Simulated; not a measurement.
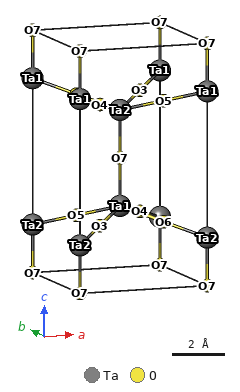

This is the input geometry for a relaxation of a crystal of Ta2O5 (set up in I4/mmm). Style: ball-and-stick. Shown: the conventional cell (2 times the calculation's cell), slightly off an axis. Lengths and directions refer to the drawn axes.

The run lets cell and atoms move.

Theory: Kohn-Sham DFT of a periodic cell, r2SCAN with D3(BJ), built-in PAW.

The input:
```yaml
crystal:
  lattice:
    - [-2.651726, 2.651726, 4.793525]
    - [2.651726, -2.651726, 4.793525]
    - [2.651726, 2.651726, -4.793525]
  atoms:
    - { symbol: Ta, position: [0.801911, 0.801911, 0.0] }
    - { symbol: Ta, position: [0.198089, 0.198089, 0.0] }
    - { symbol: O, position: [0.5, 0.5, 0.5] }
    - { symbol: O, position: [0.0, 0.0, 0.5] }
    - { symbol: O, position: [0.0, 0.5, 0.0] }
    - { symbol: O, position: [0.5, 0.0, 0.0] }
    - { symbol: O, position: [0.0, 0.0, 0.0] }
hamiltonian:
  xc: r2scan
  pseudopotentials: { kind: paw }
  dispersion: d3bj
kpoints:
  mp_grid: { grid: [7, 7, 7] }
scf:
  occupations: { method: fermi_dirac, width: 0.05 }
output:
  forces: true
  stress: true
  eigenvalues: true
relax:
  f_tol: 0.01
  max_steps: 40
  cell: { stress_tol: 0.05 }
```

Command:
```bash
dft run input.yaml --threads 4 --pin off --max-ram 11264MiB --backend cpu --events-out ev --progress --plain --runs-dir out
```

Question: What does the optimiser find from here?

Answer: The largest moves relative to the cell, 0.006 Å, are those of Ta1 and Ta2. Ta2 goes along −c. O stays in place. The volume changes by −2.8 %, with a = b 5.303 → 5.244 Å (−1.1 %), c 9.587 → 9.526 Å (−0.6 %). Some distances before and after: Ta1–O3 1.940 → 1.921 Å, Ta1–O7 1.899 → 1.881 Å. The space group stays I4/mmm (No. 139). Over 3 accepted moves (4 points after the start) the energy falls by 8.7 meV per atom. The largest force component goes from 0.047 to 0.003 eV/Å. Pressure: −4.78 GPa at the start and 0.01 GPa at the end. The SCF was repeated once at an unchanged geometry on a basis and grid sized afresh for the cell, which shifted the energy by 0.2 meV per atom at most. Cost: 28 s on 4 threads of Arm Neoverse V2 (shared host), peak memory 0.93 GiB.

After the run, drawn alike:

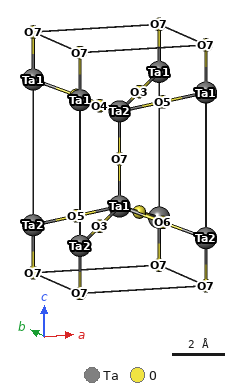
